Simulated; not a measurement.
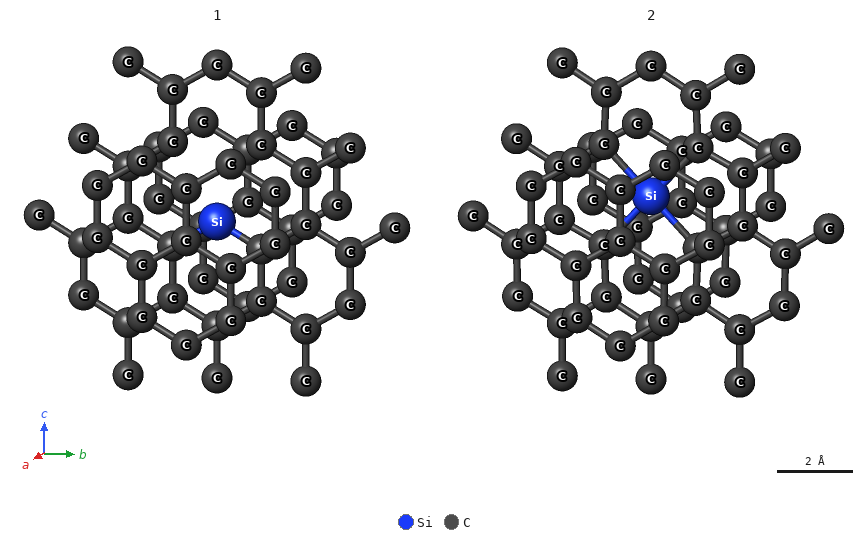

Two geometries of a defect cell of composition SiC₃₀, drawn at one scale. One is the start of a relaxation, the other its converged end. A ball-and-stick model of the atoms within 5.0 Å of the atom that moves most (axes of the conventional cell (2 times the calculation's cell) (origin shifted)), seen slightly off an axis. Lengths and directions refer to the drawn axes.

Computed with an electronic-structure code, DFT PBE+D3(BJ), scalar-relativistic, plane waves, PAW. Set-up: plane-wave cutoff 420 eV; k-point mesh 4 × 4 × 4; occupations gaussian; smearing width 0.1 eV; no spin polarisation; atoms relaxed in a fixed cell; force threshold 0.02 eV/Å; at most 60 steps.

> Which geometry has the lower energy?

Structure 2 is the relaxed one. Case: Si on a C site beside a C vacancy, charge +0, atoms relaxed. After 6 geometry steps the energy has fallen by 8.341 eV per cell of the calculation. The largest force component goes from 23 to 0.0084 eV/Å. The atom that moves furthest is the Si atom (0.69 Å along +c). Largest moves by element: Si 0.69 Å, C 0.11 Å. The lattice vectors keep their values. Among the contacts that change: C–Si 2.465 → 3.059 Å, C–Si 2.465 → 1.892 Å, C–Si 1.423 → 1.892 Å, C–C 1.423 → 1.387 Å. New near contacts form, among them: C–Si (2.46 → 1.89 Å). Among the angles between lasting bonds that change: C–Si–C 120.0° → 87.4°, Si–C–C 120.0° → 106.2°, Si–C–C 120.0° → 133.5°. The run took 2.6 min on 4 threads of Arm Neoverse V1 (shared host), peak memory 1 GiB.

Limits of the set-up: the periodic images lie only 7.1 Å apart, so the values are limited by the cell's size.
